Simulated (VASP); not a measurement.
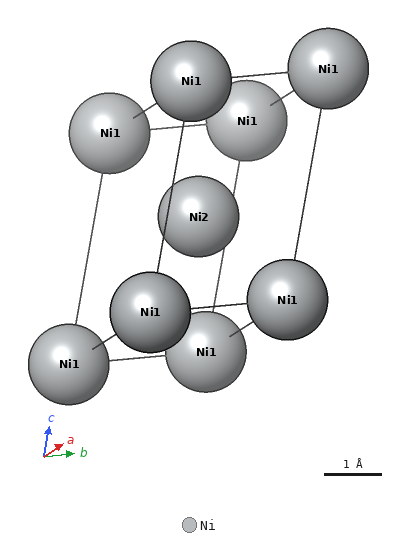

**Figure 1.** The input geometry of run 1 (spheres-only view of the reduced cell, seen at an oblique angle; atoms are numbered from 1 in the order of the input).

**Two runs on Ni**

System: Ni (Fm-3m, 2 atoms in the cell).
Method of run 1: Kohn-Sham DFT of a periodic cell, LDA, DFT+U, VASP PAW LDA potentials, recommended, spin-polarised (VASP 6.6.1).

The structure derives from a Materials Project entry. 

INCAR, run 1:
```
SYSTEM = Ni
PREC = Accurate ; ENCUT = 520
EDIFF = 1E-7 ; ISMEAR = -1
SIGMA = 0.05 ; LREAL = .False.
LASPH = .True. ; NELM = 100
ALGO = Normal ; ISIF = 2
LWAVE = .False. ; LCHARG = .True.
ISPIN = 2 ; MAGMOM = 2.5 2.5
LORBIT = 11 ; LMAXMIX = 4
LDAU = .True. ; LDAUTYPE = 2
LDAUL = 2 ; LDAUU = 4
LDAUJ = 0 ; LDAUPRINT = 1
GGA = CA ; LELF = .True.
LVHAR = .True.
```

KPOINTS, run 1:
```
Automatic mesh
0
Gamma
  10 10 10
  0 0 0
```

POSCAR, run 1:
```
Ni
1.0
    0.0000000000      1.7375729330      1.7375729330
    1.7375729330      0.0000000000      1.7375729330
    3.4751458660      3.4751458660      0.0000000000
Ni
2
Direct
    0.0000000000      0.0000000000      0.0000000000
    0.0000000000      0.0000000000      0.5000000000
```

Launched with:
```bash
cat potpaw_LDA.64/Ni/POTCAR > POTCAR
mpirun -np 1 vasp_std > vasp.out
```

Hardware: 1 thread of Intel Xeon (Granite Rapids), 64 GiB of memory available, shared host.

OSZICAR and lines of OUTCAR (run 1):
```
N       E                     dE             d eps       ncg     rms          rms(c)
DAV:   1     0.915977208431E+02    0.91598E+02   -0.92877E+03  8392   0.167E+03
DAV:   2    -0.470129382302E+01   -0.96299E+02   -0.90083E+02  7931   0.253E+02
DAV:   3    -0.866962599393E+01   -0.39683E+01   -0.39019E+01  8883   0.681E+01
DAV:   4    -0.871555999749E+01   -0.45934E-01   -0.45916E-01  9235   0.645E+00
DAV:   5    -0.871674074381E+01   -0.11807E-02   -0.11807E-02  9062   0.993E-01    0.176E+01
DAV:   6    -0.891637720187E+01   -0.19964E+00   -0.11142E+01  8361   0.719E+01    0.927E+00
DAV:   7    -0.818648272497E+01    0.72989E+00   -0.25775E+00  8361   0.327E+01    0.233E+00
DAV:   8    -0.819882585646E+01   -0.12343E-01   -0.18505E-02 10718   0.190E+00    0.143E+00
DAV:   9    -0.820302717970E+01   -0.42013E-02   -0.30399E-03 10064   0.768E-01    0.726E-01
DAV:  10    -0.820720396852E+01   -0.41768E-02   -0.27053E-03 10474   0.124E+00    0.118E-01
DAV:  11    -0.820752433169E+01   -0.32036E-03   -0.53162E-04  8808   0.294E-01    0.699E-02
DAV:  12    -0.820778951723E+01   -0.26519E-03   -0.12743E-04 10327   0.220E-01    0.420E-02
DAV:  13    -0.820785376436E+01   -0.64247E-04   -0.53666E-05 10799   0.126E-01    0.246E-02
DAV:  14    -0.820789969069E+01   -0.45926E-04   -0.47171E-05  9708   0.149E-01    0.165E-02
DAV:  15    -0.820792067049E+01   -0.20980E-04   -0.17975E-05 11028   0.686E-02    0.138E-02
DAV:  16    -0.820796594870E+01   -0.45278E-04   -0.96984E-05  9199   0.194E-01    0.116E-02
DAV:  17    -0.820798922360E+01   -0.23275E-04   -0.57499E-05 11291   0.139E-01    0.957E-03
DAV:  18    -0.820801462674E+01   -0.25403E-04   -0.15275E-04  9289   0.256E-01    0.744E-03
DAV:  19    -0.820802553127E+01   -0.10905E-04   -0.10694E-04 11876   0.192E-01    0.484E-03
DAV:  20    -0.820802814975E+01   -0.26185E-05   -0.18738E-05 11639   0.660E-02    0.213E-03
DAV:  21    -0.820802870057E+01   -0.55082E-06   -0.14259E-06  7810   0.111E-02    0.664E-04
DAV:  22    -0.820802879833E+01   -0.97759E-07   -0.84544E-07  6321   0.184E-02
   1 F= -.82080288E+01 E0= -.81975063E+01  d E =-.210451E-01  mag=     1.3977
[... from OUTCAR:]
  free energy    TOTEN  =        -8.20802880 eV
  energy without entropy =       -8.18698373  energy(sigma->0) =       -8.19750627
 E-fermi :   9.0214     XC(G=0): -13.7717     alpha+bet :-16.9274
  free  energy   TOTEN  =        -8.2080287983 eV
  energy  without entropy=       -8.1869837323  energy(sigma->0) =       -8.19750627
```

The input of run 2 differs as follows (lines with − go, lines with + come):
```diff
-ISPIN = 2 ; MAGMOM = 2.5 2.5
+ISPIN = 2 ; MAGMOM = 2.5 -2.5
```

What does this change do to the results?

With the same functional and potentials, run 2 lies 78.5 meV per atom higher. The net moment of the cell goes from 1.40 to 0.00 μB. The pressure goes from −18.87 to −17.68 GPa. The SCF takes 23 iterations against 22.

OSZICAR and lines of OUTCAR (run 2):
```
N       E                     dE             d eps       ncg     rms          rms(c)
DAV:   1     0.983471729234E+02    0.98347E+02   -0.96947E+03  6720   0.208E+03
DAV:   2    -0.522270589393E+01   -0.10357E+03   -0.99751E+02  6502   0.297E+02
DAV:   3    -0.847938163457E+01   -0.32567E+01   -0.32071E+01  7318   0.770E+01
DAV:   4    -0.851486963487E+01   -0.35488E-01   -0.35475E-01  8658   0.668E+00
DAV:   5    -0.851552834345E+01   -0.65871E-03   -0.65870E-03  7634   0.816E-01    0.177E+01
DAV:   6    -0.860794096613E+01   -0.92413E-01   -0.18581E+01  6622   0.892E+01    0.928E+00
DAV:   7    -0.797711590462E+01    0.63083E+00   -0.35602E+00  7234   0.418E+01    0.252E+00
DAV:   8    -0.800371759330E+01   -0.26602E-01   -0.16749E-01  8740   0.686E+00    0.138E+00
DAV:   9    -0.801114238369E+01   -0.74248E-02   -0.21375E-02  8208   0.222E+00    0.649E-01
DAV:  10    -0.801676041911E+01   -0.56180E-02   -0.97346E-03 11128   0.191E+00    0.427E-01
DAV:  11    -0.802150474479E+01   -0.47443E-02   -0.12691E-02  9820   0.223E+00    0.398E-01
DAV:  12    -0.802970629654E+01   -0.82016E-02   -0.32432E-02 10038   0.365E+00    0.345E-01
DAV:  13    -0.803850663109E+01   -0.88003E-02   -0.46701E-02 10460   0.429E+00    0.314E-01
DAV:  14    -0.804682008235E+01   -0.83135E-02   -0.18388E-01  9216   0.811E+00    0.301E-01
DAV:  15    -0.804826542305E+01   -0.14453E-02   -0.21541E-02  9416   0.294E+00    0.134E-01
DAV:  16    -0.805001278852E+01   -0.17474E-02   -0.96505E-03  9846   0.190E+00    0.629E-02
DAV:  17    -0.805070724519E+01   -0.69446E-03   -0.42646E-03 11098   0.114E+00    0.448E-02
DAV:  18    -0.805087065692E+01   -0.16341E-03   -0.49491E-03 10372   0.132E+00    0.219E-02
DAV:  19    -0.805092374586E+01   -0.53089E-04   -0.79628E-04  9526   0.541E-01    0.138E-02
DAV:  20    -0.805092878340E+01   -0.50375E-05   -0.57488E-05  9424   0.151E-01    0.637E-03
DAV:  21    -0.805092975685E+01   -0.97345E-06   -0.26857E-06  7722   0.363E-02    0.226E-03
DAV:  22    -0.805092991971E+01   -0.16286E-06   -0.17872E-06  5950   0.274E-02    0.124E-03
DAV:  23    -0.805092989556E+01    0.24154E-07   -0.98210E-07  5274   0.192E-02
   1 F= -.80509299E+01 E0= -.80450648E+01  d E =-.117303E-01  mag=     0.0000
[... from OUTCAR:]
  free energy    TOTEN  =        -8.05092990 eV
  energy without entropy =       -8.03919964  energy(sigma->0) =       -8.04506477
 E-fermi :   8.8130     XC(G=0): -13.7647     alpha+bet :-16.9274
  free  energy   TOTEN  =        -8.0509298956 eV
  energy  without entropy=       -8.0391996365  energy(sigma->0) =       -8.04506477
```

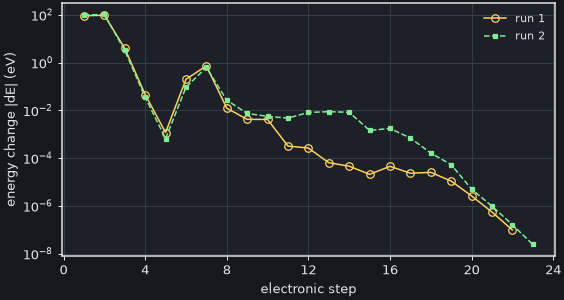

**Figure 2.** Convergence of the two runs: energy change |dE| against the electronic step. Run 1 takes 22 steps in all, and run 2 takes 23.

The two runs side by side:

| quantity | run 1 | run 2 |
| --- | --- | --- |
| outcome | converged | converged |
| free energy per atom (eV) | −4.1040 | −4.0255 |
| energy per atom, smearing taken to zero (eV) | −4.0988 | −4.0225 |
| gap on the mesh (eV) | 0.00 | 0.00 |
| net moment of the cell (μB) | 1.40 | 0.00 |
| pressure (GPa) | −18.87 | −17.68 |
| largest force (eV/Å) | 0.000 | 0.000 |
| SCF iterations | 22 | 23 |
| irreducible k-points | 116 | 116 |
| plane waves at Γ | 582 | 582 |

For run 1: The cell is under a tension of 18.9 GPa at this level, so it is not at its volume of zero pressure. For run 2: The cell is under a tension of 17.7 GPa at this level, so it is not at its volume of zero pressure.

Of two timed runs behind this (LDA+U single point; inputs of 2 atoms), the shorter took 50 s of wall time and the longer 55 s, on one MPI rank of Intel Xeon 6975P-C (Granite Rapids). The machines were shared with other jobs, which can slow a run.
